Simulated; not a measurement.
## NbN: single-point calculation

System: NbN (Fm-3m, 2 atoms in the cell).
Method: DFT, PBE, plane waves, PAW, no spin polarisation.

The structure derives from an entry of the Crystallography Open Database. Figures and captions count atoms from 1; the log counts them from 0 in places.

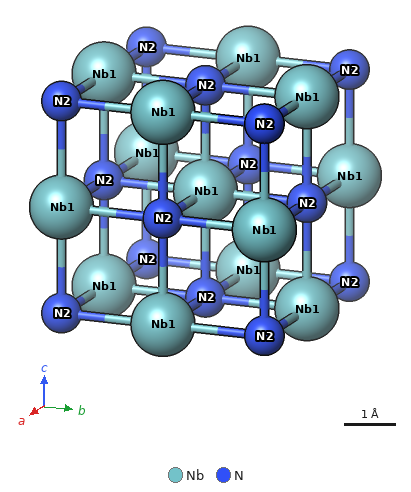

Figure 1. The structure as given in the input (ball-and-stick view of the cell 4 times as large as that of the calculation, set on its symmetry axes, seen slightly off an axis; atoms are numbered from 1 in the order of the input). Near neighbours in the crystal (not all of them lie inside the picture): Nb has 6 N at 2.17 Å; N has 6 Nb at 2.17 Å.

## Input
```yaml
crystal:
  lattice:
    - [0.0, 2.1694462625, 2.1694462625]
    - [2.1694462625, 0.0, 2.1694462625]
    - [2.1694462625, 2.1694462625, 0.0]
  atoms:
    - { symbol: Nb, position: [0.5, 0.5, 0.5] }
    - { symbol: "N", position: [0.0, 0.0, 0.0] }
basis:
  ecutwfc: 420
kpoints:
  mp_grid: { grid: [16, 16, 16] }
hamiltonian:
  xc: pbe
scf:
  occupations: { method: fermi_dirac, width: 0.15 }
  n_extra_bands: 8
output:
  forces: true
  eigenvalues: true
  stress: true
```

Run on 1 thread of Intel Xeon @ 2.50GHz (Skylake/Cascade Lake), 32 GiB of memory available, shared host.

Command:
```bash
dft run input.yaml --threads 1 --pin off --max-ram 3072MiB --backend cpu --events-out ev --progress --plain --runs-dir out
```

## The program's output
```
scf.n_extra_bands = 8 over 9 filled bands (N_el = 18.0): the run solves 17 bands
Engine: dft, x86_64-unknown-linux-gnu
Pseudopotentials: kind: paw
Pseudopotential: Nb, paw, valence charge 13, recommended cutoff 420 eV (normal), Nb.paw
Pseudopotential: N, paw, valence charge 5, recommended cutoff 420 eV (normal), N.paw
Functional definition: PBE
  parameter kappa = 0.804
  parameter beta = 0.06672455060314922
  exchange = pbe_x(kappa = kappa, mu = beta*pi^2/3)
  correlation = pbe_c(beta = beta)
Crystal: 2 atoms, lattice volume = 20.421 Å³
Basis set: ecut = 420 eV, 411 PW (Γ), exchange–correlation on 48×48×48 points (8 copies of the dense FFT grid, shifted against one another)
Bands: 17, of which v1, the nominal top of the filled ones, is band 9 counted from 1 (8 counted from 0)
Symmetry: 48 space group operations
Space group: Fm-3m (ITA 225), of the structure as read, at distance tolerance 2.7e-5 Å
k-points: 145 of 4096
Non-local potential: Nb, projectors of the file, l = 0: 3, l = 1: 2, l = 2: 2, l = 3: 1
Non-local potential: N, projectors of the file, l = 0: 2, l = 1: 2, l = 2: 1
PAW form: soft (Blöchl's): semilocal exchange-correlation on the pseudo side does not see the compensation charge
PAW one-centre angular grid: Nb, 590 points (default); XC on 64 Gauss nodes
PAW one-centre angular grid: N, 110 points (default); XC on 64 Gauss nodes
Initial density: superposition of atomic densities (neutral atoms: chi_scale 0, normalization atom), corrected by the library's trained network
Initial wavefunctions: pseudopotential atomic-orbital guess
Functional: x = pbe(κ = 0.804, μ = 0.2195149727645171), c = pbe(β = 0.06672455060314922)
SCF iter   1: F=—  HF=-4938.174407 eV  |F-HF|=—  |Δ(HF+E_count)|=         —  Δρ=1.85e-3  dr2=2.35e-4  ethr=1.77e-3  ⟨swp⟩=5.0  Hψ=12179  notcnv=0  defer=7
preconditioner: auto → none  [metal: Δε(μ)=0.018 eV  Ē_g=15.472 eV  σ=0.150 eV  W_gap=0.03  n_scr=8 (ndim 8)  ℏωp=26.0 eV  f_vac=0.000  D(μ)=0.93/eV (n_scr^D=8)  sad-step TF]
SCF iter   2: F=—  HF=-4938.174585 eV  |F-HF|=—  |Δ(HF+E_count)|=   1.78e-4  Δρ=1.05e-3  dr2=8.47e-5  ethr=1.30e-6  ⟨swp⟩=2.2  Hψ=4721  notcnv=0  defer=7
SCF iter   3: F=—  HF=-4938.174687 eV  |F-HF|=—  |Δ(HF+E_count)|=   1.02e-4  Δρ=1.49e-4  dr2=2.74e-6  ethr=4.71e-7  ⟨swp⟩=2.2  Hψ=3002  notcnv=0  defer=7
SCF iter   4: F=—  HF=-4938.174687 eV  |F-HF|=—  |Δ(HF+E_count)|=   2.70e-7  Δρ=4.53e-5  dr2=1.71e-7  ethr=1.52e-8  ⟨swp⟩=1.7  Hψ=2736  notcnv=0  defer=7
iter 5 did not close the SCF: its close was put off for the readings that it lacked (scf_convergence_deferred on its scf_iter line)
SCF iter   5: F=-4938.174687 eV  HF=-4938.174687 eV  |F-HF|=8.70e-9  |Δ(HF+E_count)|=   1.75e-7  Δρ=9.34e-6  dr2=1.10e-8  ethr=9.49e-10  ⟨swp⟩=2.8  Hψ=3772  notcnv=0  defer=7
SCF iter   6: F=-4938.174687 eV  HF=-4938.174687 eV  |F-HF|=4.98e-10  |Δ(HF+E_count)|=   3.39e-9  Δρ=2.72e-6  dr2=7.26e-10  ethr=6.12e-11  ⟨swp⟩=3.6  Hψ=8503  notcnv=0
SCF 1 converged in 6 iterations: F = -4938.174687 eV  dr2 = 7.26e-10
  greatest PAW one-centre occupation: 0.998 electrons in one spin orbital (limit 2), on the Nb atom at site 0 (counted from 0), in its partial waves of l = 0
SCF converged after 6 iterations
Free energy (F): -4938.174687 eV
Harris-Foulkes:  -4938.174687 eV  (|F-HF|=4.98e-10)
Internal energy: -4938.106842 eV  (E = F + TS)
E sigma→0 (E₀):  -4938.140765 eV
Entropy (-TS):   -0.067845 eV (-33.923 meV/atom)
Fermi energy:    21.462268 eV
--- Per-component energies (eV) ---
  E_band       = 4.282119
  E_kinetic    = 532.328362
  E_local      = -696.622808  (includes V_loc(G=0)·N_el)
  E_nonlocal   = 164.045231
  E_hartree    = 211.901245
  E_xc         = -238.356931
  E_vxc        = -293.128588  (∫ρ·V_xc dr)
  E_paw        = -3200.379588  (= ΣΔE_a)
  E_vpaw       = -126.142672  (= ΣTr[D̂ρ^β])
  E_aug_tail   = 0.000104  (compensation charges beyond the density's cutoff)
  E_ewald      = -1711.022457
  E_smearing   = -0.067845  (= −TS)
  E_closure    = 0.000000  (closes the sum)
  Σ components = -4938.174687   (vs F -4938.174687, Δ=0.00e0)
--- Forces (eV/Å), atoms counted from 1 ---
  atom   1  Nb     0.00000000     0.00000000     0.00000000
  atom   2  N     -0.00000000     0.00000000     0.00000000
  max |Σ_I F_I| component: 2.68e-29 eV/Å
--- Stress (GPa, compression-positive) ---
       19.998512      -0.000000       0.000000
       -0.000000      19.998512       0.000000
        0.000000       0.000000      19.998512
  P = ⅓ Tr σ = 19.9985 GPa (199.985 kbar)
--- Band table (eV; the first three rows and the last of 145) ---
  k-point 0: bands = ["-34.8849", "-10.5108", "-10.5108", "-10.5108", "3.6090", "18.0142", "18.0142", "18.0142", "19.3632", "19.3632", "19.3632", "21.3383", "21.3383", "25.0361", "30.8070", "44.8018", "44.8018"]
  k-point 1: bands = ["-34.8788", "-10.5615", "-10.5147", "-10.5147", "3.7020", "17.5245", "17.6312", "17.6312", "19.5202", "19.5202", "19.6364", "21.7639", "21.7639", "25.2700", "31.0803", "43.8512", "44.2888"]
  k-point 2: bands = ["-34.8615", "-10.7038", "-10.5259", "-10.5259", "3.9681", "16.5666", "16.8815", "16.8815", "19.8643", "19.8643", "20.0480", "22.7560", "22.7560", "25.8821", "31.8311", "42.1579", "42.9330"]
  k-point 144: bands = ["-34.6701", "-11.2080", "-11.2080", "-10.9480", "4.9763", "14.5548", "15.3231", "15.3231", "21.3562", "21.3562", "24.4677", "25.2164", "26.3216", "33.6981", "33.6981", "33.7575", "38.1184"]
```

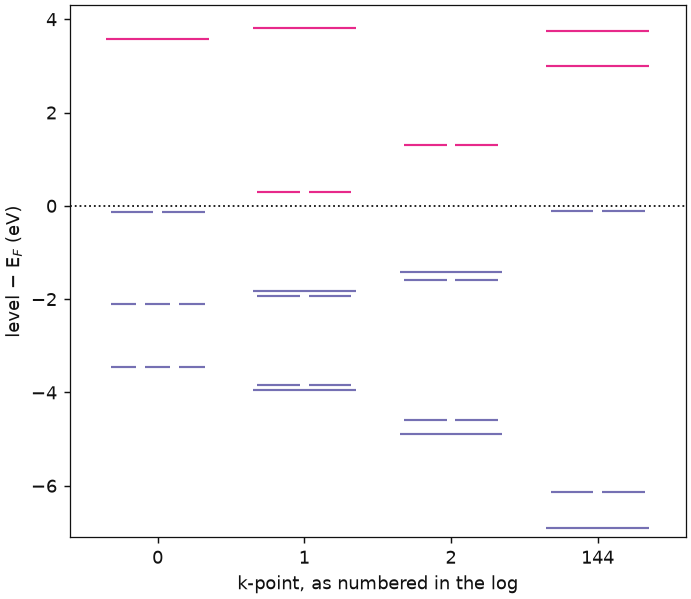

Figure 2. Kohn–Sham levels near the Fermi level (dotted) at the few k-points that the log prints; levels within 0.02 eV of each other stand side by side. The system is metallic on the full mesh.

## Results in brief

| quantity | value |
| --- | --- |
| outcome | converged |
| space group (tolerance 0.01 Å) | Fm-3m (225) |
| electrons treated | 18 |
| free energy | −4938.1747 eV |
| Fermi energy | 21.462 eV |
| gap on the k-point mesh | none (metallic) |
| pressure | 20.00 GPa |
| largest force (length of the vector) | under 0.001 eV/Å |
| wall time | 2.9 s |
| peak memory | 0.39 GiB |

Settings chosen away from the usual ones: scf.n_extra_bands set to 8. Results for this metal are sensitive to the k-point mesh. The cell is under a pressure of 20.0 GPa at this level, so it is not at its equilibrium volume.
